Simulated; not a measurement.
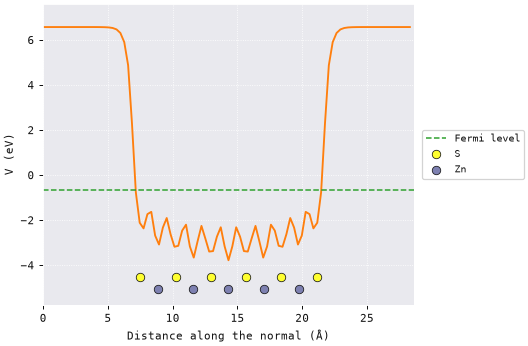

Plane-averaged electrostatic potential energy of an electron across the slab; circles at the bottom mark the heights of the atoms.

System: a (100) slab cut from ZnS (F-43m), unrelaxed, of composition Zn₅S₆ (not the bulk's), ended by S planes, 11 atoms in the cell.

```yaml
crystal:
  lattice:
    - [3.84887, 0.00000, 0.00000]
    - [0.00000, 3.84887, 0.00000]
    - [0.00000, 0.00000, 28.60782]
  atoms:
    - { symbol: S, position: [0.00000, 0.50000, 0.26217] }
    - { symbol: Zn, position: [0.50000, 0.50000, 0.30973] }
    - { symbol: S, position: [0.50000, 0.00000, 0.35730] }
    - { symbol: Zn, position: [0.00000, 0.00000, 0.40487] }
    - { symbol: S, position: [0.00000, 0.50000, 0.45243] }
    - { symbol: Zn, position: [0.50000, 0.50000, 0.50000] }
    - { symbol: S, position: [0.50000, 0.00000, 0.54757] }
    - { symbol: Zn, position: [0.00000, 0.00000, 0.59513] }
    - { symbol: S, position: [0.00000, 0.50000, 0.64270] }
    - { symbol: Zn, position: [0.50000, 0.50000, 0.69027] }
    - { symbol: S, position: [0.50000, 0.00000, 0.73783] }
```

Level of theory: DFT PBE, scalar-relativistic, plane waves, PAW, no spin polarisation, 7×7×1 k mesh.

Read off the work function of each face.

Answer. The work function is 7.21 eV, the same on both faces. The two vacuum levels agree, so the slab has no net dipole along its normal.

How thick are slab and vacuum?

Answer. The outermost atoms are 13.6 Å apart, which leaves 15.0 Å of vacuum in a cell 28.6 Å high.

The atoms aren't at rest in this cell (largest force 0.5 eV/Å), so the relaxed material can differ.

The PBE single point behind this (11 atoms in its input) needed 1.9 min of wall time on one thread of Arm Neoverse N1, with a peak memory of 0.66 GiB. The command was `dft run input.yaml --threads 1 --pin off --max-ram 2560MiB --backend cpu --events-out ev --progress --plain --runs-dir out`. The host was shared, so the time is rough. The program was a development build.
